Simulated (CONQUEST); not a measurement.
## Single-point calculation, with input and output: SnPt₃

SnPt₃ (Pm-3m, 4 atoms in the cell), computed with Kohn-Sham DFT of a periodic cell, PBEsol, PseudoDojo NC PBEsol, no spin polarisation (CONQUEST 1.3).

The structure derives from an entry of the Crystallography Open Database.

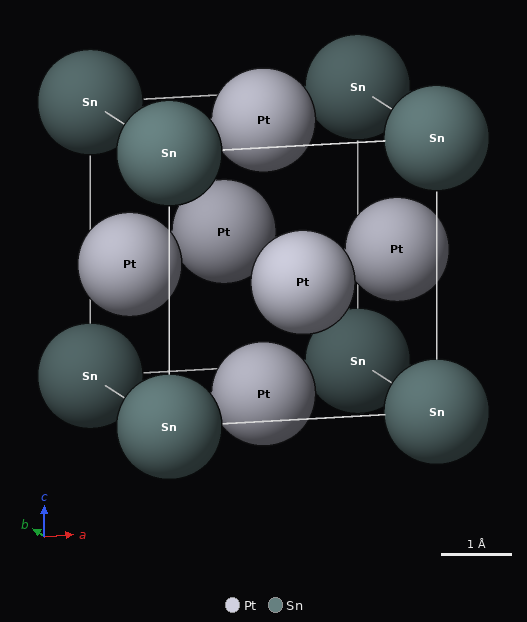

The structure as given in the input (spheres-only view of the cell of the calculation, seen slightly off an axis). An atom can appear more than once, as a periodic image.

Input
```
IO.Title SnPt3
IO.Coordinates coords.dat
IO.FractionalAtomicCoords T
IO.Iprint 2
IO.Iprint_init 1
General.NumberOfSpecies 2
General.PseudopotentialType hamann
AtomMove.TypeOfRun static
AtomMove.FullStress T
Grid.GridCutoff 120
DM.SolutionMethod diagon
Diag.MPMesh T
Diag.GammaCentred T
Diag.MPMeshX 7
Diag.MPMeshY 7
Diag.MPMeshZ 7
Diag.kT 0.00183747
minE.SCTolerance 1e-6
SC.MaxIters 100
IO.AtomChargeOutput T
IO.DumpChargeDensity T
IO.DumpESPot T
%block ChemicalSpeciesLabel
1 195.080 Pt
2 118.710 Sn
%endblock
```

Hardware: 1 thread of AMD EPYC (Zen 3), 32 GiB of memory available, shared host.

Run as:
```bash
OMP_NUM_THREADS=1 Conquest
```

Output
```
Simulation cell dimensions:     7.5589 a0 x     7.5589 a0 x     7.5589 a0

      Atomic coordinates (a0)
         Atom         X         Y         Z  Species
            1    0.0000    3.7795    3.7795        1
            2    3.7795    0.0000    3.7795        1
            3    3.7795    3.7795    0.0000        1
            4    0.0000    0.0000    0.0000        2

         Monkhorst-Pack mesh:   7 x   7 x   7 gamma-centred
        This calculation includes non-local pseudopotentials,
         with a maximum core radius of      7.49378415

    Job title: SnPt3
    Job to be run: static calculation

    Ground state search:
      Support functions represented with PAO basis
      1:1 PAO to SF mapping
      Non-spin-polarised electrons
      Solving for the K matrix using diagonalisation
      Using Fermi-Dirac smearing

    Integration grid size:     40 x   40 x   40

    Integration grid spacing:  0.189 a0 x 0.189 a0 x 0.189 a0

    Number of species:  2
    --------------------------------------------------------
    |   #  mass (au)  Charge (e)  SF Rad (a0)  NSF  Label  |
    --------------------------------------------------------
    |   1    195.080      18.000        7.559   19  Pt     |
    |   2    118.710      14.000        7.748   18  Sn     |
    --------------------------------------------------------
          SCF tolerance:                 0.00000100
          SCF iterations:               100

    LibXC version:  6. 2. 2
    Using the GGA functional Perdew, Burke & Ernzerhof SOL
    Using the GGA functional Perdew, Burke & Ernzerhof SOL

           radial cut-off to be used is taken to be max PAO cut-off radius for this species:    7.206328

           greatest ang. mom. for making density from PAOs:  2

           radial cut-off to be used is taken to be max PAO cut-off radius for this species:    7.493784

           greatest ang. mom. for making density from PAOs:  2
    Minimum blocs/proc is     1000. Maximum blocs/proc is     1000
    set_atom_dens: In set_atomic_density, electrons :      68.000000000000
 matrix_size & matrix_size_padH =           75          75

    Screened ion int: energy:    -362.579652796851 Ha

    new_SC_potl: Starting.  Tolerance:  0.10000E-05

    PulayMixSC: Starting Pulay mixing, A_up =  0.500 A_dn =  0.500
    PulayMixSC: Spin non-polarised calculation.
          Harris-Foulkes Energy            :      -470.351032452549362 Ha
          GroundState Energy (E-(1/2)TS)   :      -470.351150045818429 Ha
          Free Energy (E-TS)               :      -470.351267639087553 Ha
          DFT Total Energy                 :      -470.270324645679011 Ha
          Total number of electrons        :        68.000000000000398
    PulayMixSC: Pulay iteration     1 residual:              0.23025E-02
          Harris-Foulkes Energy            :      -470.313257529183090 Ha
          GroundState Energy (E-(1/2)TS)   :      -470.313339797259744 Ha
          Free Energy (E-TS)               :      -470.313422065336340 Ha
          DFT Total Energy                 :      -470.304514681664443 Ha
          Total number of electrons        :        68.000035375541444
    PulayMixSC: Pulay iteration     2 residual:              0.56819E-03
          Harris-Foulkes Energy            :      -470.310275024608700 Ha
          GroundState Energy (E-(1/2)TS)   :      -470.310370168126326 Ha
          Free Energy (E-TS)               :      -470.310465311643952 Ha
          DFT Total Energy                 :      -470.308476840683625 Ha
          Total number of electrons        :        68.000053858296283
    PulayMixSC: Pulay iteration     3 residual:              0.35286E-03
          Harris-Foulkes Energy            :      -470.309638379439889 Ha
          GroundState Energy (E-(1/2)TS)   :      -470.309726396312897 Ha
          Free Energy (E-TS)               :      -470.309814413185848 Ha
          DFT Total Energy                 :      -470.309547546835461 Ha
          Total number of electrons        :        68.000065614936219
    PulayMixSC: Pulay iteration     4 residual:              0.86758E-04
          Harris-Foulkes Energy            :      -470.309598417430607 Ha
          GroundState Energy (E-(1/2)TS)   :      -470.309687341594781 Ha
          Free Energy (E-TS)               :      -470.309776265759012 Ha
          DFT Total Energy                 :      -470.309598096794161 Ha
          Total number of electrons        :        68.000069953566495
    PulayMixSC: Pulay iteration     5 residual:              0.54243E-05
          Harris-Foulkes Energy            :      -470.309598458903793 Ha
          GroundState Energy (E-(1/2)TS)   :      -470.309687319235536 Ha
          Free Energy (E-TS)               :      -470.309776179567280 Ha
          DFT Total Energy                 :      -470.309598435046269 Ha
          Total number of electrons        :        68.000070582973947
    PulayMixSC: Pulay iteration     6 residual:              0.11932E-05
          Harris-Foulkes Energy            :      -470.309597981448746 Ha
          GroundState Energy (E-(1/2)TS)   :      -470.309686853181631 Ha
          Free Energy (E-TS)               :      -470.309775724914516 Ha
          DFT Total Energy                 :      -470.309597980797776 Ha
          Total number of electrons        :        68.000071044456121
    PulayMixSC: Pulay iteration     7 residual:              0.30461E-06
    PulayMixSC: Reached SCF tolerance of  0.30461E-06 after      7 iterations
      | Number of electrons      =        68.000071
      |* band energy as 2Tr[K.H] =       -81.370208816199977 Ha
      |  screened ion-ion energy =      -362.579652796851292 Ha
      |  Ha correction           =         2.681649650743366 Ha
      |  XC correction           =       -29.041382843854617 Ha
      | GS Energy as E-(1/2)TS   =      -470.309686853181631 Ha
      | Free Energy as E-TS      =      -470.309775724914516 Ha
      |* Harris-Foulkes energy   =      -470.309597981448746 Ha
      |* DFT total energy        =      -470.309597980797776 Ha
      |  estimated accuracy      =        -0.000000000650971 Ha

    force: Forces on atoms (Ha/a0)
    force:  Atom   X              Y              Z
    force:     1   0.0000000000  -0.0000000000  -0.0000000000
    force:     2  -0.0000000000   0.0000000000  -0.0000000000
    force:     3  -0.0000000000  -0.0000000000  -0.0000000000
    force:     4  -0.0000000000   0.0000000000   0.0000000000

    force: Maximum force :        0.00000000(Ha/a0) on atom         3 in z direction
    force: Force Residual:        0.00000000 Ha/a0
    force: Total stress:         -3.96241941     0.00000000     0.00000000 GPa
                             0.00000000    -3.96241941     0.00000000
                             0.00000000     0.00000000    -3.96241941
    force: Average pressure:      3.96241941 GPa

    force: Finished force
    get_E_and_F: Change in energy during last step of electronic optimisation:  0.47746E-06

    BIBLIOGRAPHY: Please consider citing the following references in the conquest.bib file

    CONQUEST:         Bowler2002pt, Miyazaki2004, Nakata2020
    Basis:            Bowler2019
    DM:               Bowler:2006xr
    Pseudopotentials: Hamann2013, Bowler2019
    XC references from LibXC:
```

File coords.dat
```
    7.5589044985     0.0000000000     0.0000000000
    0.0000000000     7.5589044985     0.0000000000
    0.0000000000     0.0000000000     7.5589044985
4
  0.0000000000   0.5000000000   0.5000000000 1 T T T
  0.5000000000   0.0000000000   0.5000000000 1 T T T
  0.5000000000   0.5000000000   0.0000000000 1 T T T
  0.0000000000   0.0000000000   0.0000000000 2 T T T
```

Summary

| quantity | value |
| --- | --- |
| outcome | converged |
| space group (tolerance 0.01 Å) | Pm-3m (221) |
| electrons treated | 68 |
| free energy | −12797.7810 eV |
| gap on the k-point mesh | none (metallic) |
| pressure | 3.96 GPa |
| largest force (length of the vector) | under 0.001 eV/Å |
| wall time | 2.8 min |
| peak memory | 0.83 GiB |

Notes

Spin–orbit coupling is left out, which matters for Pt.
